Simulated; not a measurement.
**Geometry relaxation of Ta7N9 (part 2 of 3)**

Continued. System: Ta7N9 (slab, 16 atoms in the cell). Method: DFT PBEsol, scalar-relativistic, plane waves, PAW, no spin polarisation; cutoff 420 eV, 6×6×1 k-mesh, Gaussian smearing of 0.1 eV. The structure derives from an entry of the Crystallography Open Database. The input holds or restrains some coordinates. It belongs to a series of runs on one base structure; here: clean slab, lower half held.

Geometry of the input (Å; fractional positions):
```
5.1789  0.0000  0.0000
-2.5895  4.4851  0.0000
0.0000  0.0000  22.7920
Ta 0.0000  0.0000  0.3729
N  0.0000  0.3934  0.3729
N  0.3934  0.0000  0.3729
N  0.6066  0.6066  0.3729
Ta 0.3333  0.6667  0.4365
Ta 0.6667  0.3333  0.4365
Ta 0.0000  0.0000  0.5000
N  0.0000  0.3934  0.5000
N  0.3934  0.0000  0.5000
N  0.6066  0.6066  0.5000
Ta 0.3333  0.6667  0.5635
Ta 0.6667  0.3333  0.5635
Ta 0.0000  0.0000  0.6271
N  0.0000  0.3934  0.6271
N  0.3934  0.0000  0.6271
N  0.6066  0.6066  0.6271
```

What the program printed, continued
```
SCF iter   1: F=—  HF=-72063.646526 eV  |F-HF|=—  |Δ(HF+E_count)|=         —  Δρ=5.86e-4  dr2=1.63e-3  ethr=4.98e-5  p=0.059 e·Å  D=2.02e-2 V/Å  ΔV_dip=-0.46 eV  dr2_dipole=9.62e-6  V_vac-E_F(+/−)=4.73/5.19 eV  ⟨swp⟩=2.0  Hψ=846  notcnv=0  defer=13
efield: sawtooth ramp at fractional position 0.9800 (handed on by an earlier solve), width 0.0400; the density the first Hamiltonian is built on has a dipole p = 0.059 e·Å; the dipole correction subtracts the counter field D = 2.02e-2 V/Å, which shifts the + side's vacuum level by -0.46 eV against the − side's; the planar-averaged density in the ramp window peaks in size at 4.5e-6 e/Å³
preconditioner: auto → LDOS  [insulator: Δε(μ)=0.174 eV  Ē_g=8.702 eV  σ=0.100 eV  W_gap=0.71  n_scr=92 (ndim 8)  ℏωp=14.4 eV  f_vac=0.609  D(μ)=4.33/eV (n_scr^D=8)  ε∞_Penn≈3.8  β→1.0]
SCF iter   2: F=—  HF=-72063.646478 eV  |F-HF|=—  |Δ(HF+E_count)|=   4.76e-5  Δρ=3.60e-4  dr2=1.82e-3  ethr=1.20e-6  p=0.059 e·Å  D=2.01e-2 V/Å  ΔV_dip=-0.46 eV  dr2_dipole=8.03e-6  V_vac-E_F(+/−)=4.72/5.18 eV  ⟨swp⟩=3.1  Hψ=1142  notcnv=0  defer=13
SCF iter   3: F=—  HF=-72063.646204 eV  |F-HF|=—  |Δ(HF+E_count)|=   2.74e-4  Δρ=1.24e-4  dr2=1.94e-4  ethr=1.20e-6  p=0.057 e·Å  D=1.95e-2 V/Å  ΔV_dip=-0.44 eV  dr2_dipole=2.27e-6  V_vac-E_F(+/−)=4.74/5.18 eV  ⟨swp⟩=2.0  Hψ=860  notcnv=0  defer=13
SCF iter   4: F=—  HF=-72063.645913 eV  |F-HF|=—  |Δ(HF+E_count)|=   2.90e-4  Δρ=3.45e-5  dr2=1.21e-5  ethr=1.43e-7  p=0.057 e·Å  D=1.94e-2 V/Å  ΔV_dip=-0.44 eV  dr2_dipole=1.64e-7  V_vac-E_F(+/−)=4.74/5.18 eV  ⟨swp⟩=2.3  Hψ=794  notcnv=0  defer=13
SCF iter   5: F=-72063.645912 eV  HF=-72063.645912 eV  |F-HF|=2.28e-7  |Δ(HF+E_count)|=   1.45e-6  Δρ=6.68e-6  dr2=5.62e-7  ethr=6.69e-10  p=0.057 e·Å  D=1.95e-2 V/Å  ΔV_dip=-0.44 eV  dr2_dipole=1.02e-7  V_vac-E_F(+/−)=4.74/5.18 eV  ⟨swp⟩=20.0  Hψ=6351  notcnv=0
SCF 5 converged in 5 iterations: F = -72063.645912 eV  dr2 = 5.62e-7
relax step   5: F+E_penalty+E_count = -72063.64591179 eV  Δ(F+E_penalty+E_count) = -1.412e-3 eV  max|allowed force component| = 2.344e-2 eV/Å  Δτ_max = 0.0130 Å  (5 SCF iters, dr2 threshold 9.10e-7 eV, accepted)
iter 1 solved again at ethr=4.20e-10 eV; its pass at ethr=3.10e-3 eV (dr2=5.72e-7 eV) is discarded
SCF iter   1: F=—  HF=-72063.645954 eV  |F-HF|=—  |Δ(HF+E_count)|=         —  Δρ=6.70e-6  dr2=5.71e-7  ethr=4.20e-10  p=0.057 e·Å  D=1.95e-2 V/Å  ΔV_dip=-0.44 eV  dr2_dipole=1.06e-7  V_vac-E_F(+/−)=4.74/5.18 eV  ⟨swp⟩=1.0  Hψ=1414  notcnv=0
efield: sawtooth ramp at fractional position 0.9800 (handed on by an earlier solve), width 0.0400; the density the first Hamiltonian is built on has a dipole p = 0.057 e·Å; the dipole correction subtracts the counter field D = 1.95e-2 V/Å, which shifts the + side's vacuum level by -0.44 eV against the − side's; the planar-averaged density in the ramp window peaks in size at 4.5e-6 e/Å³
SCF iter   2: F=—  HF=-72063.645912 eV  |F-HF|=—  |Δ(HF+E_count)|=   4.15e-5  Δρ=7.57e-6  dr2=8.34e-7  ethr=4.20e-10  p=0.057 e·Å  D=1.95e-2 V/Å  ΔV_dip=-0.44 eV  dr2_dipole=5.94e-8  V_vac-E_F(+/−)=4.74/5.18 eV  ⟨swp⟩=2.1  Hψ=811  notcnv=0
SCF iter   3: F=-72063.645912 eV  HF=-72063.645912 eV  |F-HF|=8.07e-8  |Δ(HF+E_count)|=   1.27e-9  Δρ=2.44e-6  dr2=9.57e-8  ethr=7.35e-11  p=0.057 e·Å  D=1.95e-2 V/Å  ΔV_dip=-0.44 eV  dr2_dipole=1.10e-8  V_vac-E_F(+/−)=4.74/5.18 eV  ⟨swp⟩=11.3  Hψ=4987  notcnv=0
SCF 6 converged in 3 iterations: F = -72063.645912 eV  dr2 = 9.57e-8
relax step   6: F+E_penalty+E_count = -72063.64591222 eV  Δ(F+E_penalty+E_count) = -4.240e-7 eV  max|allowed force component| = 2.339e-2 eV/Å  Δτ_max = 0.0000 Å  (3 SCF iters, accepted)
```

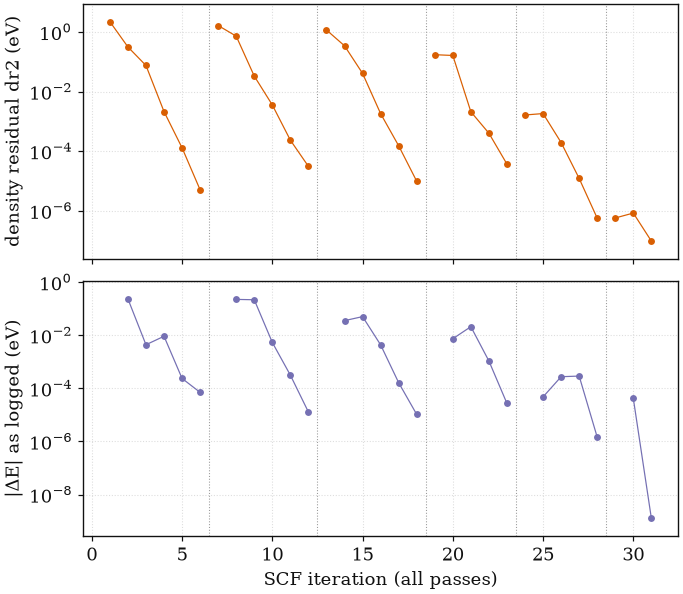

**Figure 1.** Convergence of the self-consistent field: density residual dr2 and size of the energy change against the SCF iteration. The dotted lines part the SCF passes of the relaxation: geometry steps, rejected trials and re-solves on a re-selected basis. The 6 passes take 3 to 6 iterations each, 31 in all.

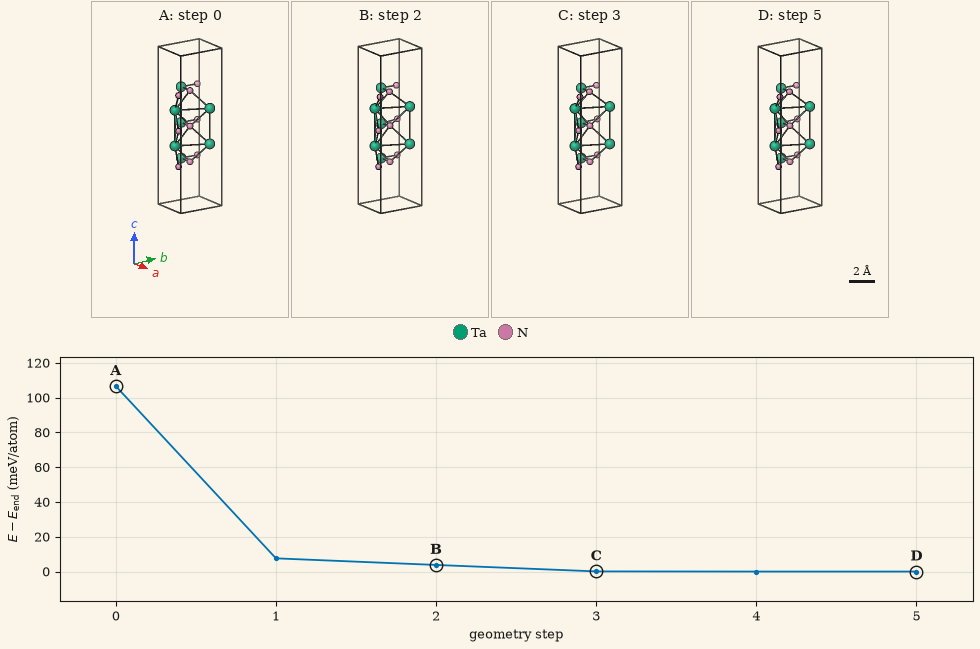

**Figure 2.** Frames of the restrained relaxation (ball-and-stick view of the cell of the calculation, with the vacuum cut short (origin shifted), seen slightly off an axis) above the curves, on which the letters mark them (the first geometry is step 0 here and step 1 in the log).

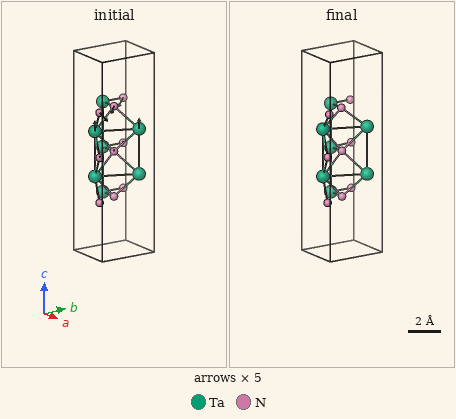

**Figure 3.** Before (left) and after (right) the restrained relaxation, at one scale (ball-and-stick view of the cell of the calculation, with the vacuum cut short (origin shifted), seen slightly off an axis). The black arrows give the displacements, magnified 5 times. After 5 geometry steps the energy has fallen by 107 meV per atom. The largest force component left free by the constraints goes from 5.1 to 0.023 eV/Å. The largest moves, 0.16 Å, are those of N14, N15 and N16. By element the largest moves are N 0.16 Å, Ta 0.15 Å. The cell stays as it was. Among the contacts that change: Ta5–Ta11 2.896 → 3.042 Å, Ta11–N14 2.153 → 2.021 Å, Ta13–N14 2.037 → 1.926 Å, N10–Ta11 2.153 → 2.233 Å. Among the angles that change: Ta11–N16–Ta12 87.9° → 95.4°, Ta11–N16–Ta13 104.9° → 109.2°, Ta11–N10–Ta12 87.9° → 84.1°. (Atoms are counted from 1 in the order of the input.)

```
WARN: The output density's exchange-correlation potential varies sharply where the density is thin. Do not read a vacuum level from v_tot or v_xc, or from such a field of the output density. On a cell that repeats whose density bears no net charge and no dipole along the vacuum's axis use v_es (v_loc + v_h of the components); under efield.dipole_correction with no amplitude use v_es + v_field, which holds any external_charges[].barrier, or the levels of the report's work_function block, which leave it out; under a non-zero efield.amplitude the vacuum is tilted and has no level; on a cell that repeats and bears such a dipole with no correction it is tilted too, and efield.dipole_correction with no amplitude gives each side of its ramp a level where efield: is served; in a cell that repeats whose density bears a net charge (total_charge, or a fill off its count) it is curved and has none; of a slab under crystal.periodic whose density bears no net charge use v_es, which has a level on each side, short of where the two are joined; of another it falls or rises all the way out and has none; of a slab beside external_charges read slab_vacuum_level instead, which it has where they leave it neutral. The grid or the basis barely resolves most such structure, and the values can differ between equally converged runs; as a rule a tighter scf.convergence.dr2_threshold does not remove it. Where the density itself ripples (under the LDA too) a higher basis.ecutwfc lessens it. The files hold the spikes' plane waves up to the density's cutoff. Files: v_tot_of_output_density and the like, and their columns of v_z.tsv (output.write_potential); v_xc_of_output_density and the like, and their columns of v_comp_z.tsv (output.write_potential_components). Measured: with its Gaussian average of σ = 0.25 Å subtracted twice, the exchange-correlation potential is over 0.1 eV at 30 of the grid points where the equally averaged density (valence and model cores) is under 1e-3 e/Å³, and 0.221 eV at the most among them, at an averaged density of 4.1e-8 e/Å³. The input density's (outcome.potential() and, of a run that writes arrays, v_tot and v_xc) is over 0.1 eV, so measured, at 2 points of its own thin density, 0.140 eV at the most. See output.write_potential in the manual, Limitations
SCF converged after 3 iterations
Free energy (F): -72063.645912 eV
Harris-Foulkes:  -72063.645912 eV  (|F-HF|=8.07e-8)
Internal energy: -72063.624260 eV  (E = F + TS)
E sigma→0 (E₀):  -72063.635086 eV
Entropy (-TS):   -0.021652 eV (-1.353 meV/atom)
Fermi energy:    2.323679 eV
Dipole field:    D = 0.019379 V/Å  (p = 0.056697 e·Å, saw-weighted, corrected)
Work function:   Φ+ = 4.7400 eV   Φ− = 5.1817 eV
Levels:          The Fermi level and band energies are counted from a zero that moves with the ramp; work functions are not
--- Per-component energies (eV) ---
  E_band       = -2561.427921
  E_kinetic    = 3725.172475
  E_local      = -132691.126104  (includes V_loc(G=0)·N_el)
  E_nonlocal   = 536.335021
  E_hartree    = 64476.422496
  E_xc         = -2050.269097
  E_vxc        = -2104.623692  (∫ρ·V_xc dr)
  E_paw        = -59010.350501  (= ΣΔE_a)
  E_vpaw       = -980.000423  (= ΣTr[D̂ρ^β])
  E_aug_tail   = 0.001798  (compensation charges beyond the density's cutoff)
  E_efield     = 0.000549  (sawtooth field / dipole correction)
  E_vefield    = -0.009700  (∫n·V_field dr)
  E_ewald      = 52948.440688
  E_core_change = 1.748415  (= ΣΔE_core)
  E_smearing   = -0.021652  (= −TS)
  E_closure    = -0.000000  (closes the sum)
  Σ components = -72063.645912   (vs F -72063.645912, Δ=0.00e0)
--- Forces (eV/Å), atoms counted from 1 ---
  atom   1  Ta     0.00000000     0.00000000     0.26581622
  atom   2  N      1.01189056    -1.75264586     2.80377942
  atom   3  N     -2.02378112    -0.00000000     2.80377942
  atom   4  N      1.01189056     1.75264586     2.80377942
  atom   5  Ta    -0.00000000     0.00000000    -4.34312144
  atom   6  Ta    -0.00000000    -0.00000000    -4.34312144
  atom   7  Ta    -0.00000000     0.00000000     0.02247614
  atom   8  N      0.00254710    -0.00441171    -0.00545743
  atom   9  N     -0.00509420    -0.00000000    -0.00545743
  atom  10  N      0.00254710     0.00441171    -0.00545743
  atom  11  Ta     0.00000000     0.00000000    -0.00299448
  atom  12  Ta    -0.00000000    -0.00000000    -0.00299448
  atom  13  Ta     0.00000000     0.00000000     0.02338799
  atom  14  N     -0.00939812     0.01627803    -0.00473549
  atom  15  N      0.01879625     0.00000000    -0.00473549
  atom  16  N     -0.00939812    -0.01627803    -0.00473549
  max |Σ_I F_I| component: 2.08e-4 eV/Å
--- Band table (eV; the first three rows and the last of 7) ---
  k-point 0: bands = ["-65.9008", "-65.8521", "-65.7598", "-65.7134", "-65.5193", "-65.4118", "-65.3232", "-32.7833", "-32.7833", "-32.6446", "-32.5390", "-32.5390", "-32.4718", "-32.4311", "-32.4311", "-32.2824", "-32.2736", "-32.2736", "-32.2690", "-32.1351", "-32.0957", "-32.0957", "-32.0271", "-32.0271", "-31.9923", "-31.8933", "-31.8933", "-31.6705", "-14.1993", "-12.4167", "-12.3119", "-12.3119", "-11.4444", "-11.2485", "-11.2485", "-10.2019", "-10.2019", "-4.6191", "-4.2726", "-3.7419", "-3.7419", "-3.5429", "-3.5429", "-2.7669", "-2.2387", "-2.2387", "-1.7934", "-1.7934", "-1.6017", "-1.5589", "-1.5589", "-1.4451", "-0.7929", "-0.7458", "-0.7458", "-0.6814", "-0.6814", "-0.5761", "-0.4899", "-0.4899", "0.0834", "0.3755", "0.6394", "0.6394", "0.7805", "2.0010", "2.0010", "2.4873", "2.8874", "2.8874", "3.6399", "4.7039", "4.7039", "4.7254", "4.7254", "5.1582", "5.1582", "5.4119", "5.8347", "5.9731", "5.9731", "5.9821", "6.1174", "6.1174"]
  k-point 1: bands = ["-65.8978", "-65.8550", "-65.7570", "-65.7161", "-65.5194", "-65.4118", "-65.3232", "-32.8068", "-32.7762", "-32.6462", "-32.5610", "-32.5337", "-32.4819", "-32.4081", "-32.3949", "-32.2918", "-32.2794", "-32.2519", "-32.2296", "-32.1441", "-32.1189", "-32.0957", "-32.0452", "-32.0330", "-31.9866", "-31.9024", "-31.8965", "-31.6708", "-14.0355", "-12.3951", "-12.3503", "-12.2776", "-11.3844", "-11.2980", "-11.2645", "-10.2790", "-10.2240", "-4.5911", "-4.3787", "-4.0684", "-3.6192", "-3.5470", "-3.4442", "-2.7599", "-2.6135", "-2.3640", "-2.1827", "-2.0974", "-1.7936", "-1.6527", "-1.5101", "-1.2335", "-0.9773", "-0.8093", "-0.6497", "-0.5557", "-0.5051", "-0.4343", "-0.3252", "-0.0975", "0.1337", "0.3519", "0.4281", "0.7791", "1.1845", "1.8515", "2.0223", "2.4980", "2.5731", "2.7437", "3.7078", "4.4710", "4.7561", "4.8613", "4.9568", "5.1466", "5.2054", "5.5500", "5.6927", "5.8168", "5.8774", "6.0571", "6.1869", "6.3573"]
  k-point 2: bands = ["-65.8903", "-65.8624", "-65.7498", "-65.7231", "-65.5196", "-65.4119", "-65.3234", "-32.8463", "-32.7341", "-32.6433", "-32.5955", "-32.5181", "-32.4951", "-32.4229", "-32.3303", "-32.2923", "-32.2745", "-32.2183", "-32.1955", "-32.1720", "-32.1636", "-32.0947", "-32.0535", "-32.0463", "-31.9844", "-31.9045", "-31.9025", "-31.6718", "-13.6072", "-12.6263", "-12.3779", "-12.0647", "-11.4536", "-11.3399", "-11.1197", "-10.4914", "-10.2708", "-4.7141", "-4.4487", "-4.2949", "-3.8072", "-3.4317", "-3.3133", "-3.1701", "-3.0082", "-2.4841", "-2.3499", "-2.2377", "-1.9467", "-1.8746", "-1.6814", "-1.3655", "-1.0594", "-0.8541", "-0.6428", "-0.3805", "-0.3297", "-0.2304", "-0.1528", "0.0164", "0.3474", "0.4327", "0.6819", "1.0404", "1.3894", "1.5807", "1.8654", "2.0472", "2.5815", "2.7567", "4.0849", "4.1211", "4.4945", "4.9405", "5.1773", "5.2340", "5.4619", "5.5269", "5.8210", "5.9593", "6.0886", "6.2202", "6.3683", "6.6826"]
```

Time and hardware: a run of the PBEsol relaxation behind this (16 atoms in its input) took 1.7 min on 2 threads of Arm Neoverse V2, with a peak memory of 0.94 GiB. The command was `dft run input.yaml --threads 2 --pin off --max-ram 5120MiB --backend cpu --events-out ev --progress --plain --runs-dir out`. The host was shared, and the program was a development build.
